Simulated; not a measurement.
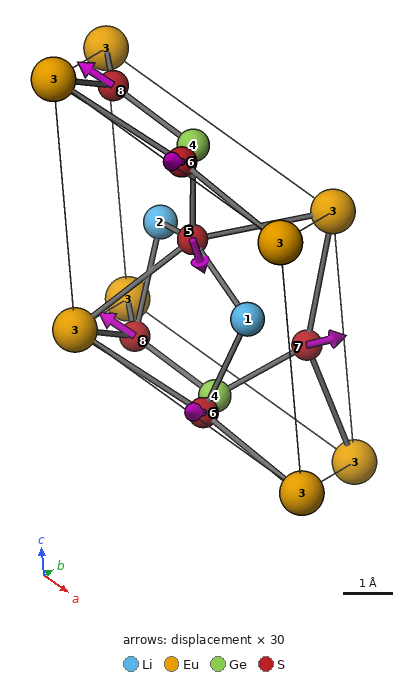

This is a relaxation of crystalline Li2EuGeS4 (set up in I-42m). The starting structure is drawn; purple arrows show the displacements (the part carried along by the change of the cell is left out), 30 times their true length.

The picture is a ball-and-stick view of the cell of the calculation, seen slightly off an axis.

Level of theory: DFT PBEsol+U, scalar-relativistic, plane waves, PAW.

Input
```yaml
crystal:
  lattice:
    - [-3.28322193, 3.28322193, 3.86078445]
    - [3.28322193, -3.28322193, 3.86078445]
    - [3.28322193, 3.28322193, -3.86078445]
  atoms:
    - { symbol: Li, position: [0.75, 0.25, 0.5] }
    - { symbol: Li, position: [0.25, 0.75, 0.5] }
    - { symbol: Eu, position: [0.0, 0.0, 0.0], spin: 7.58 }
    - { symbol: Ge, position: [0.5, 0.5, 0.0] }
    - { symbol: S, position: [0.46722, 0.46722, 0.60724] }
    - { symbol: S, position: [0.53278, 0.14002, 0.0] }
    - { symbol: S, position: [0.85998, 0.85998, 0.39276] }
    - { symbol: S, position: [0.14002, 0.53278, 0.0] }
basis:
  ecutwfc: 420
kpoints:
  mp_grid: { grid: [6, 6, 6] }
hamiltonian:
  xc: pbesol
  hubbard: { sites: [{ species: Eu, l: f, u_eff: 6.0 }] }
scf:
  occupations: { method: gaussian, width: 0.02 }
  lower_state_search: "off"
output:
  forces: true
  stress: true
  eigenvalues: true
  populations: true
  hubbard: { sites: [{ species: Eu, l: f }] }
magnetization:
  spin_polarized: true
relax:
  adjacent_minimum: "off"
  f_tol: 0.005
  max_steps: 80
  cell: { stress_tol: 0.05 }
```

Launched with:
```bash
dft run input.yaml --threads 8 --pin off --max-ram 14336MiB --backend cpu --events-out ev --progress --plain --runs-dir out
```

Atoms of which element are displaced furthest, and by how much?

Answer. Sulfur: up to 0.031 Å, against 0.000 Å for germanium.

Describe the change and its energy.

Answer. The largest moves relative to the cell, 0.031 Å, are those of S5, S6, S7 and S8. S6 goes roughly along [−1 −3 0]. Ge and Eu and Li stay in place. The drawn cell changes as follows: a = b = c 6.039 → 5.959 Å (−1.3 %), α 114.1° → 113.8°, β 114.1° → 113.8°, γ 100.5° → 101.0°; the volume changes by −3.7 %. Among the contacts that change: Eu3–S5 3.174 → 3.116 Å, Eu3–S5 (another image) 3.090 → 3.049 Å, Li1–S5 2.466 → 2.431 Å. The space group stays I-42m (No. 121). The energy falls by 4.4 meV per atom in 2 accepted moves (3 points after the start). Largest force component: 0.12 eV/Å at the start, 0.00092 eV/Å at the end. Pressure: −1.29 GPa at the start and −0.01 GPa at the end. At 1 point the geometry stayed and the basis and grid were re-selected for the new cell (energy shift of 0.2 meV per atom at most each time).

Run time: the PBEsol+U cell relaxation behind this (8 atoms in its input) took 36 s of wall time on 8 threads of Arm Neoverse V1, with a peak memory of 1 GiB. The host was shared, and the program was a development build.
